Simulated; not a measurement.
Mg₉O₈: geometry relaxation (part 2 of 2)

Mg₉O₈ (defect cell, 17 atoms in the cell); DFT LDA, scalar-relativistic, plane waves, PAW, PAW set soft_1, no spin polarisation; cutoff 420 eV, 2×2×2 k-mesh, Fermi–Dirac smearing of 0.02 eV. The structure derives from an entry of the Crystallography Open Database. It belongs to a series of runs on one base structure; here: start relaxed.

Geometry of the input (Å; fractional positions):
```
0.0000  4.0110  4.0110
4.0110  0.0000  4.0110
4.0110  4.0110  0.0000
Mg 0.0000  0.0000  0.0000
O  0.2500  0.2500  0.2500
Mg 0.0000  -0.0000  0.5000
O  0.2500  0.2500  0.7500
Mg 0.0000  0.5000  -0.0000
O  0.2500  0.7500  0.2500
Mg 0.0000  0.5000  0.5000
O  0.2500  0.7500  0.7500
Mg 0.5000  0.0000  -0.0000
O  0.7500  0.2500  0.2500
Mg 0.5000  0.0000  0.5000
O  0.7500  0.2500  0.7500
Mg 0.5000  0.5000  -0.0000
O  0.7500  0.7500  0.2500
Mg 0.5000  0.5000  0.5000
O  0.7500  0.7500  0.7500
Mg 0.1331  0.6220  0.6253
```

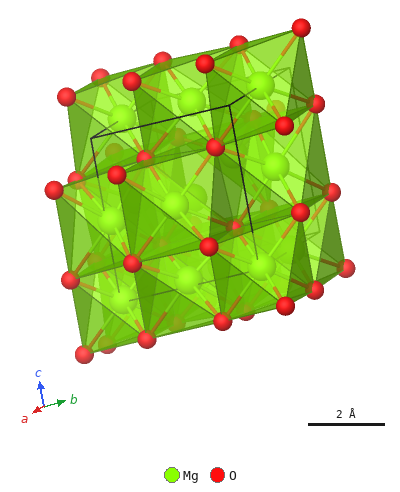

Fig. 1: The geometry at step 17 of the log (polyhedral view of the cell of the calculation, seen slightly off an axis; polyhedra are completed across the faces of the cell).

Output, continued:
```
relax step  10: F+E_penalty+E_count = -21562.03408781 eV  Δ(F+E_penalty+E_count) = -6.069e-3 eV  max|allowed force component| = 3.175e-1 eV/Å  Δτ_max = 0.0511 Å  (6 SCF iters, dr2 threshold 1.00e-4 eV, accepted)
preconditioner: auto → Kerker (q_TF=auto, 2.759 Å⁻¹)  [metal: Δε(μ)=0.020 eV  Ē_g=16.802 eV  σ=0.020 eV  W_gap=0.24  n_scr=58 (ndim 8)  ℏωp=26.6 eV  f_vac=0.000  D(μ)=7.76/eV (n_scr^D=64)]
relax step  11: F+E_penalty+E_count = -21562.06055236 eV  Δ(F+E_penalty+E_count) = -2.646e-2 eV  max|allowed force component| = 3.068e-1 eV/Å  Δτ_max = 0.0867 Å  (8 SCF iters, dr2 threshold 6.79e-5 eV, accepted)
preconditioner: auto → Resta (q_TF=auto, 2.759 Å⁻¹)  ε∞=3.5  [insulator: Δε(μ)=0.882 eV  Ē_g=16.781 eV  σ=0.020 eV  W_gap=1.00  n_scr=58 (ndim 8)  ℏωp=26.6 eV  f_vac=0.000  D(μ)=0.00/eV (n_scr^D=0)  ε∞_Penn≈3.5]
  greatest PAW one-centre occupation: 1.003 electrons in one spin orbital (limit 2), on the Mg atom at site 14 (counted from 0), in its partial waves of l = 1
relax step  12: F+E_penalty+E_count = -21561.89379745 eV  Δ(F+E_penalty+E_count) = +1.668e-1 eV  max|allowed force component| = 2.098e0 eV/Å  Δτ_max = 0.1964 Å  (8 SCF iters, dr2 threshold 6.34e-5 eV, rejected (line search))
preconditioner: auto → Kerker (q_TF=auto, 2.759 Å⁻¹)  [metal: Δε(μ)=0.028 eV  Ē_g=16.849 eV  σ=0.020 eV  W_gap=0.32  n_scr=58 (ndim 8)  ℏωp=26.6 eV  f_vac=0.000  D(μ)=11.47/eV (n_scr^D=136)]
preconditioner: auto → Resta (q_TF=auto, 2.759 Å⁻¹)  ε∞=3.5  [insulator: Δε(μ)=0.113 eV  Ē_g=16.792 eV  σ=0.020 eV  W_gap=0.64  n_scr=58 (ndim 8)  ℏωp=26.6 eV  f_vac=0.000  D(μ)=8.41/eV (n_scr^D=88)  ε∞_Penn≈3.5]
relax step  13: F+E_penalty+E_count = -21562.16156452 eV  Δ(F+E_penalty+E_count) = -1.010e-1 eV  max|allowed force component| = 2.437e-1 eV/Å  Δτ_max = 0.0982 Å  (9 SCF iters, accepted)
preconditioner: auto → Resta (q_TF=auto, 2.759 Å⁻¹)  ε∞=3.5  [insulator: Δε(μ)=0.433 eV  Ē_g=16.830 eV  σ=0.020 eV  W_gap=1.00  n_scr=58 (ndim 8)  ℏωp=26.6 eV  f_vac=0.000  D(μ)=0.00/eV (n_scr^D=0)  ε∞_Penn≈3.5]
relax step  14: F+E_penalty+E_count = -21562.12311005 eV  Δ(F+E_penalty+E_count) = +3.845e-2 eV  max|allowed force component| = 6.168e-1 eV/Å  Δτ_max = 0.0975 Å  (7 SCF iters, dr2 threshold 3.74e-5 eV, rejected (line search))
preconditioner: auto → Resta (q_TF=auto, 2.759 Å⁻¹)  ε∞=3.5  [insulator: Δε(μ)=0.149 eV  Ē_g=16.815 eV  σ=0.020 eV  W_gap=0.63  n_scr=58 (ndim 8)  ℏωp=26.6 eV  f_vac=0.000  D(μ)=8.34/eV (n_scr^D=88)  ε∞_Penn≈3.5]
relax step  15: F+E_penalty+E_count = -21562.17088323 eV  Δ(F+E_penalty+E_count) = -9.319e-3 eV  max|allowed force component| = 8.790e-2 eV/Å  Δτ_max = 0.0488 Å  (8 SCF iters, accepted)
preconditioner: auto → Resta (q_TF=auto, 2.759 Å⁻¹)  ε∞=3.5  [insulator: Δε(μ)=0.255 eV  Ē_g=16.818 eV  σ=0.020 eV  W_gap=0.63  n_scr=58 (ndim 8)  ℏωp=26.6 eV  f_vac=0.000  D(μ)=8.31/eV (n_scr^D=88)  ε∞_Penn≈3.5]
relax step  16: F+E_penalty+E_count = -21562.17136955 eV  Δ(F+E_penalty+E_count) = -4.863e-4 eV  max|allowed force component| = 2.174e-1 eV/Å  Δτ_max = 0.0181 Å  (7 SCF iters, accepted)
preconditioner: auto → Resta (q_TF=auto, 2.759 Å⁻¹)  ε∞=3.5  [insulator: Δε(μ)=0.320 eV  Ē_g=16.827 eV  σ=0.020 eV  W_gap=0.66  n_scr=58 (ndim 8)  ℏωp=26.6 eV  f_vac=0.000  D(μ)=8.33/eV (n_scr^D=88)  ε∞_Penn≈3.5]
relax step  17: F+E_penalty+E_count = -21562.17513359 eV  Δ(F+E_penalty+E_count) = -3.764e-3 eV  max|allowed force component| = 3.449e-2 eV/Å  Δτ_max = 0.0182 Å  (7 SCF iters, accepted)
Free energy (F): -21562.175134 eV
Harris-Foulkes:  -21562.175134 eV  (|F-HF|=3.27e-9)
[...]
Internal energy: -21562.165576 eV  (E = F + TS)
E sigma→0 (E₀):  -21562.170355 eV
Entropy (-TS):   -0.009557 eV (-0.562 meV/atom)
Fermi energy:    18.110641 eV
--- Per-component energies (eV) ---
  E_band       = -2239.389598
  E_kinetic    = 2089.425206
  E_local      = -14018.977602  (includes V_loc(G=0)·N_el)
  E_nonlocal   = 2201.673395
  E_hartree    = 4649.027460
  E_xc         = -846.237278
  E_vxc        = -1092.587718  (∫ρ·V_xc dr)
  E_paw        = -3719.725321  (= ΣΔE_a)
  E_vpaw       = -716.983713  (= ΣTr[D̂ρ^β])
  E_aug_tail   = 0.005742  (compensation charges beyond the density's cutoff)
  E_ewald      = -11919.486865
  E_core_change = 2.129686  (= ΣΔE_core)
  E_smearing   = -0.009557  (= −TS)
  E_closure    = -0.000000  (closes the sum)
  Σ components = -21562.175134   (vs F -21562.175134, Δ=0.00e0)
--- Forces (eV/Å), atoms counted from 1 ---
  atom   1  Mg     0.00669286    -0.01149388    -0.00443286
  atom   2  O     -0.01019957     0.00733155     0.00891475
  atom   3  Mg     0.00101416    -0.01212032     0.00453230
  atom   4  O      0.00323297     0.00594264     0.00561975
  atom   5  Mg     0.00953817     0.00475671    -0.00699788
  atom   6  O     -0.01778754     0.01542770     0.00025896
  atom   7  Mg    -0.00415129    -0.01923917    -0.00557521
  atom   8  O     -0.00438161     0.01654947    -0.00759801
  atom   9  Mg     0.00313822     0.00896671    -0.00374293
  atom  10  O      0.00655432    -0.01425404     0.01438753
  atom  11  Mg    -0.00918742    -0.00881177     0.00128166
  atom  12  O      0.02531672     0.00115227    -0.00599598
  atom  13  Mg     0.00312380     0.00184702     0.00991184
  atom  14  O     -0.01673567     0.00829079    -0.01112012
  atom  15  Mg    -0.00406807    -0.03449011     0.03120562
  atom  16  O      0.00835797     0.01151065    -0.01956942
  atom  17  Mg    -0.00049837     0.01864166    -0.01111419
  max |Σ_I F_I| component: 4.03e-5 eV/Å
--- Relaxed structure (17 steps of the walk, 15 accepted, 0 SCFs on fresh bases) ---
  F+E_penalty+E_count = -21562.17513359 eV   max|allowed force component| = 3.449e-2 eV/Å
  atoms:
    - { symbol: Mg, position: [-0.026652193431605704, 0.008175591237615975, 0.009653691713569367] }
    - { symbol: O, position: [0.25396288984050785, 0.24893596693739087, 0.24862114331273644] }
    - { symbol: Mg, position: [-0.013329442379467966, 0.03499858354321324, 0.48938429367844516] }
    - { symbol: O, position: [0.21046640355503105, 0.2316977872949399, 0.7788163026009973] }
    - { symbol: Mg, position: [-0.014549224752468892, 0.48965770274594855, 0.035364506828587716] }
    - { symbol: O, position: [0.21226950195018007, 0.778611940577632, 0.2316245854267603] }
    - { symbol: Mg, position: [-0.013939838789620546, 0.4893603514801661, 0.4896269705864208] }
    - { symbol: O, position: [0.21171661549611387, 0.7790186416696878, 0.7778060486462207] }
    - { symbol: Mg, position: [0.4885121637773109, 0.0028289240804179883, 0.0014043937178417065] }
    - { symbol: O, position: [0.7504281868358357, 0.24036277953196505, 0.24090901762388905] }
    - { symbol: Mg, position: [0.48842431764190863, 0.0025478960818521024, 0.5076694165021731] }
    - { symbol: O, position: [0.7512162053796997, 0.2400078214450484, 0.7686708339886772] }
    - { symbol: Mg, position: [0.48871627351557245, 0.5071603291110622, 0.0019614271320040344] }
    - { symbol: O, position: [0.7493896994835554, 0.7684809710262361, 0.2412725161793241] }
    - { symbol: Mg, position: [0.6258747176038559, 0.4568904589091347, 0.45938771841651604] }
    - { symbol: O, position: [0.7679552017330138, 0.7443869872936681, 0.7437349853630416] }
    - { symbol: Mg, position: [0.20262892254057935, 0.5988517670340214, 0.5994116482827962] }
```

Trajectory as extended XYZ (Å, eV, eV/Å), 6 of the 17 frames kept, from step=1 to step=17:
```
17
Lattice="0.0000 4.0110 4.0110 4.0110 0.0000 4.0110 4.0110 4.0110 0.0000" Properties=species:S:1:pos:R:3:forces:R:3 step=1 energy=-21555.39836
Mg    0.0000    0.0000    0.0000    0.5056  -0.5571  -0.5286
O     2.0055    2.0055    2.0055    0.1152  -0.1132  -0.1144
Mg    2.0055    2.0055    0.0000    6.5223  -6.5921   6.4130
O     4.0110    4.0110    2.0055   -1.0016   0.9366  -1.0749
Mg    2.0055    0.0000    2.0055    6.7461   6.5821  -6.7758
O     4.0110    2.0055    4.0110   -0.7846  -0.8783   0.7598
Mg    4.0110    2.0055    2.0055   -6.2980  -6.4418  -6.4016
O     6.0165    4.0110    4.0110    1.2242   1.1019   1.1423
Mg    0.0000    2.0055    2.0055    0.6426   0.5544   0.5840
O     2.0055    4.0110    4.0110    0.1161   0.1140   0.1149
Mg    2.0055    4.0110    2.0055   -0.5448  -0.6313   0.5214
O     4.0110    6.0165    4.0110   -0.1154  -0.1144   0.1153
Mg    2.0055    2.0055    4.0110   -0.5802   0.5271  -0.6382
O     4.0110    4.0110    6.0165   -0.1153   0.1143  -0.1156
Mg    4.0110    4.0110    4.0110   -7.2399   7.1480   7.2036
O     6.0165    6.0165    6.0165    0.4035  -0.4429  -0.4212
Mg    5.0029    3.0420    3.0286    0.4058  -1.3068  -0.7841
17
Lattice="0.0000 4.0110 4.0110 4.0110 0.0000 4.0110 4.0110 4.0110 0.0000" Properties=species:S:1:pos:R:3:forces:R:3 step=4 energy=-21561.90313
Mg    0.0073   -0.0070   -0.0072   -0.0005  -0.0183  -0.0077
O     1.9679    2.0454    2.0440   -0.4419   0.4570   0.4479
Mg    2.1688    1.8404    0.1608   -0.1238   0.1690  -0.0640
O     3.9774    4.0394    1.9654   -0.1099   0.0766  -0.1596
Mg    2.1729    0.1636    1.8373   -0.1428  -0.0553   0.1618
O     3.9830    1.9691    4.0370   -0.0900  -0.1604   0.0773
Mg    3.8521    1.8433    1.8442    0.0697   0.1550   0.1289
O     6.0590    4.0433    4.0465    0.1598   0.0896   0.1102
Mg    0.0067    2.0115    2.0119    0.0197  -0.0149  -0.0027
O     1.9614    3.9715    3.9702   -0.5182  -0.4879  -0.4984
Mg    1.9988    4.0043    2.0121    0.0054  -0.0274  -0.0142
O     4.0499    6.0602    3.9730    0.4711   0.4997  -0.4644
Mg    1.9989    2.0116    4.0043   -0.0009  -0.0201  -0.0229
O     4.0515    3.9726    6.0604    0.4913  -0.4742   0.5107
Mg    3.8354    4.1842    4.1856    0.1425  -0.0954  -0.1230
O     6.0362    5.9933    5.9953    0.0828  -0.1162  -0.0956
Mg    5.0078    3.0273    3.0197   -0.0141   0.0230   0.0157
17
Lattice="0.0000 4.0110 4.0110 4.0110 0.0000 4.0110 4.0110 4.0110 0.0000" Properties=species:S:1:pos:R:3:forces:R:3 step=7 energy=-21562.00927
Mg    0.0145   -0.0137   -0.0140    0.0255  -0.0300  -0.0287
O     1.9329    2.0820    2.0791    0.0266  -0.0127  -0.0277
Mg    2.1692    1.8490    0.1724   -0.0116  -0.0049  -0.0618
O     3.9738    4.0191    1.9358   -0.0629   0.0246  -0.0569
Mg    2.1740    0.1818    1.8395    0.0215  -0.0494  -0.0302
O     3.9930    1.9429    4.0193   -0.0237  -0.0171   0.0324
Mg    3.8438    1.8516    1.8469    0.0627   0.0107   0.0180
O     6.0895    4.0295    4.0490    0.0740   0.0241   0.0711
Mg    0.0015    2.0025    2.0053   -0.0052  -0.0307  -0.0067
O     1.9300    3.9386    3.9373    0.0430   0.0173   0.0176
Mg    2.0012    4.0058    2.0090   -0.0016  -0.0064  -0.0042
O     4.0825    6.0934    3.9401   -0.0326  -0.0309   0.0292
Mg    2.0034    2.0040    4.0082   -0.0025  -0.0272  -0.0019
O     4.0846    3.9393    6.0924   -0.0192   0.0153  -0.0395
Mg    3.8213    4.2072    4.2029   -0.0751   0.0324   0.0590
O     6.0202    5.9932    6.0056   -0.0008   0.0145   0.0167
Mg    4.9995    3.0477    3.0318   -0.0182   0.0703   0.0138
17
Lattice="0.0000 4.0110 4.0110 4.0110 0.0000 4.0110 4.0110 4.0110 0.0000" Properties=species:S:1:pos:R:3:forces:R:3 step=11 energy=-21562.06055
Mg    0.0451   -0.0392   -0.0702   -0.0568   0.0837   0.0573
O     1.9604    2.0506    2.0465    0.0653   0.0051   0.1155
Mg    2.1303    1.8834    0.1276   -0.0829   0.0710  -0.0322
O     4.0082    4.0008    1.8007    0.1875  -0.2299  -0.0353
Mg    2.1381    0.1356    1.8643   -0.0419  -0.0488   0.1177
O     4.0372    1.8567    4.0238   -0.0313  -0.0687  -0.1320
Mg    3.8818    1.8843    1.8636    0.0297   0.0121   0.1377
O     6.1820    3.9817    4.0359    0.0746  -0.0149  -0.1272
Mg    0.0100    1.9636    2.0047    0.0085   0.0628  -0.0619
O     1.9204    3.9485    3.9617    0.2969   0.0605  -0.0397
Mg    2.0425    3.9990    2.0038   -0.0827   0.0114  -0.0609
O     4.0677    6.1068    3.9615   -0.0858  -0.3068   0.0371
Mg    2.0218    1.9779    4.0067    0.0741  -0.0520  -0.0167
O     4.0829    3.9401    6.0738   -0.0759   0.1105  -0.0188
Mg    3.7429    4.2783    4.2761   -0.2221   0.2401   0.1899
O     5.9804    6.0500    6.0634   -0.0345   0.0421  -0.0404
Mg    4.8831    3.1560    3.1168   -0.0226   0.0214  -0.0911
17
Lattice="0.0000 4.0110 4.0110 4.0110 0.0000 4.0110 4.0110 4.0110 0.0000" Properties=species:S:1:pos:R:3:forces:R:3 step=14 energy=-21562.12311 accepted=F
Mg    0.0795   -0.0707   -0.0972    0.0320  -0.0272  -0.0784
O     2.0134    1.9964    2.0090    0.0053   0.0026  -0.0782
Mg    2.0787    1.9304    0.0729    0.1556  -0.1319   0.0385
O     4.0743    3.9440    1.7164   -0.0146   0.0336   0.6168
Mg    2.0975    0.0631    1.9203    0.1360   0.0450  -0.1445
O     4.0593    1.7697    3.9744    0.0282   0.5102  -0.0235
Mg    3.9469    1.9177    1.9245   -0.0527  -0.1500  -0.1781
O     6.2682    3.9528    3.9687   -0.5880   0.0120  -0.0070
Mg    0.0173    1.9402    1.9798    0.0330  -0.0087  -0.0078
O     1.9291    3.9840    3.9920   -0.0585  -0.0191  -0.0553
Mg    2.0696    3.9916    1.9718    0.0058  -0.0146  -0.0267
O     4.0315    6.1032    3.9982    0.0469   0.0250  -0.0725
Mg    2.0420    1.9605    4.0034    0.0044  -0.0355  -0.0547
O     4.0468    3.9770    6.0752    0.0651  -0.0666  -0.0304
Mg    3.6544    4.3748    4.3507   -0.2998   0.3258   0.3775
O     5.9613    6.0750    6.0726    0.1662  -0.2289  -0.1073
Mg    4.7650    3.2641    3.2278    0.3352  -0.2724  -0.1684
17
Lattice="0.0000 4.0110 4.0110 4.0110 0.0000 4.0110 4.0110 4.0110 0.0000" Properties=species:S:1:pos:R:3:forces:R:3 step=17 energy=-21562.17513
Mg    0.0715   -0.0682   -0.0741    0.0067  -0.0115  -0.0044
O     1.9957    2.0159    2.0171   -0.0102   0.0073   0.0089
Mg    2.1033    1.9095    0.0869    0.0010  -0.0121   0.0045
O     4.0532    3.9680    1.7735    0.0032   0.0059   0.0056
Mg    2.1059    0.0835    1.9057    0.0095   0.0048  -0.0070
O     4.0521    1.7805    3.9744   -0.0178   0.0154   0.0003
Mg    3.9267    1.9080    1.9069   -0.0042  -0.0192  -0.0056
O     6.2444    3.9690    3.9738   -0.0044   0.0165  -0.0076
Mg    0.0170    1.9651    1.9708    0.0031   0.0090  -0.0037
O     1.9304    3.9763    3.9741    0.0066  -0.0143   0.0144
Mg    2.0465    3.9953    1.9693   -0.0092  -0.0088   0.0013
O     4.0458    6.0963    3.9758    0.0253   0.0012  -0.0060
Mg    2.0421    1.9681    3.9945    0.0031   0.0018   0.0099
O     4.0501    3.9735    6.0882   -0.0167   0.0083  -0.0111
Mg    3.6752    4.3530    4.3430   -0.0041  -0.0345   0.0312
O     5.9689    6.0634    6.0660    0.0084   0.0115  -0.0196
Mg    4.8062    3.2170    3.2147   -0.0005   0.0186  -0.0111
```

Summary:

```tsv
quantity	value
outcome	converged
electrons treated	138
free energy	−21562.1751 eV
Fermi energy	18.111 eV
final volume	129.06 Å³
largest force (length of the vector) at the end	0.047 eV/Å
hardware	1 thread of Arm Neoverse V2, 24 GiB of memory available, shared host
wall time	56 s
peak memory	0.37 GiB
```

The program warns: the PAW datasets were made with another functional. The input asks for low accuracy. The k-point mesh may be coarse for a cell of this size, so the results may not be converged.
